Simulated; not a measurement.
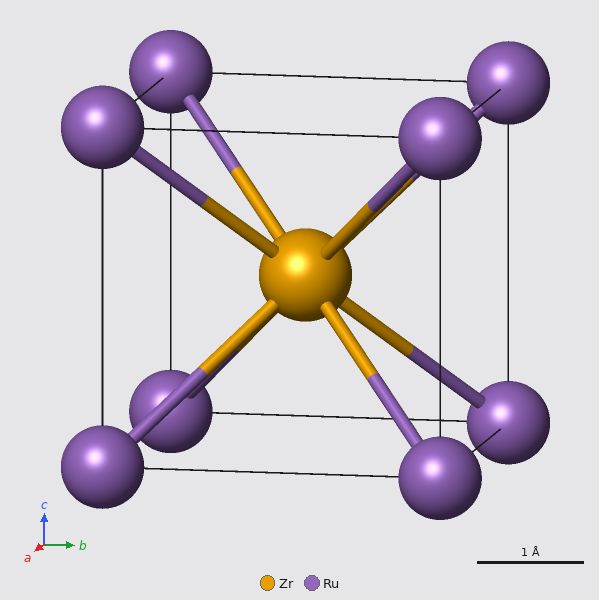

Structure drawing (ball-and-stick), viewed slightly off an axis. Thin lines show the conventional unit cell, with boundary atoms drawn in all their periodic places.

Connected in the drawing: Ru–Zr up to 3.15 Å (cut-off distances).

### Read off the composition.

ZrRu. The cell holds 1 Zr, 1 Ru, counting shared atoms by their share.

### Identify the Bravais lattice.

Primitive cubic.

### Which space group does it belong to?

Pm-3m (No. 221), with Zr on 1b and Ru on 1a.

### Which known structure type is this?

Caesium chloride (CsCl, B2) type.

### Is the bonded network molecular, chain-like, layered or three-dimensional?

The bonds build a three-dimensional framework.

The structure comes from a structure as deposited in the Crystallography Open Database. Earlier steps of the study may have refined or changed the cell and positions. A calculation with the program used it as input.

At this level of theory the cell isn't at rest (compressed, at 10 GPa), so its distances can differ from those at equilibrium, the more so the softer the solid.

Time and hardware: the PBE+U single point behind this (2 atoms in its input) took 5.1 s on one thread (processor not recorded). The command was `dft run input.yaml --threads 1 --pin off --max-ram 1331MiB --backend cpu --events-out ev --progress --plain --runs-dir out`. The program was a development build.
